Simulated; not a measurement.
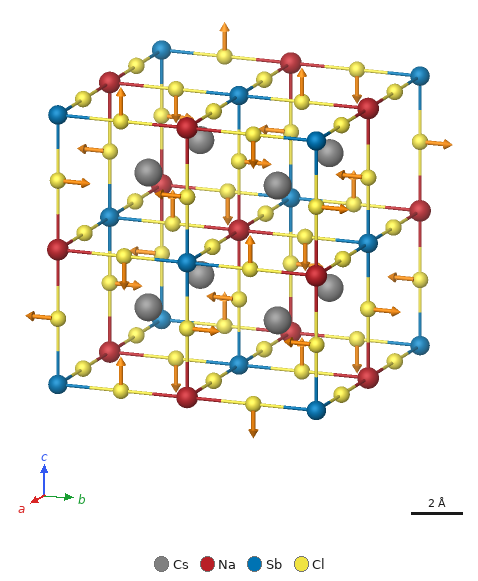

The lowest optical mode of a crystal of Cs2NaSbCl6, space group Fm-3m (No. 225), at the zone centre. The orange arrows are the displacements of the atoms (eigenvector over the root of the mass), of arbitrary overall length and sign. The picture is a ball-and-stick view of the conventional cell (4 times the calculation's cell), seen slightly off an axis. Lengths and directions refer to the drawn axes. Only the shorter bonds are drawn.

Level of theory: DFT PBE, scalar-relativistic, plane waves, PAW. Set-up: plane-wave cutoff 420 eV; k-point mesh 4 × 4 × 4; occupations gaussian; smearing width 0.05 eV; no spin polarisation.

Frequencies are those without the non-analytic (LO–TO) term.

Is the structure stable against all modes at this point?

No. This is the T₁g mode (triply degenerate; one member of the set is drawn) at 0.59i THz, the lowest optical level, silent by symmetry (neither infrared- nor Raman-active). The Cs and Na and Sb atoms stay at rest; atoms of one kind move against one another, with no net shift of their sublattice. The frequency is imaginary, so the structure is unstable against this distortion. Freezing in the drawn pattern lowers the space group from Fm-3m to I4/m (No. 87).

Timing: the PBE phonon run behind this needed 1.9 min (wall time) on 2 threads of Arm Neoverse N1, with a peak memory of 0.77 GiB. Launch command: `dft run input.yaml --threads 2 --pin off --max-ram 5120MiB --backend cpu --events-out ev --progress --plain --runs-dir out`. The host was shared, and the program was a development build.
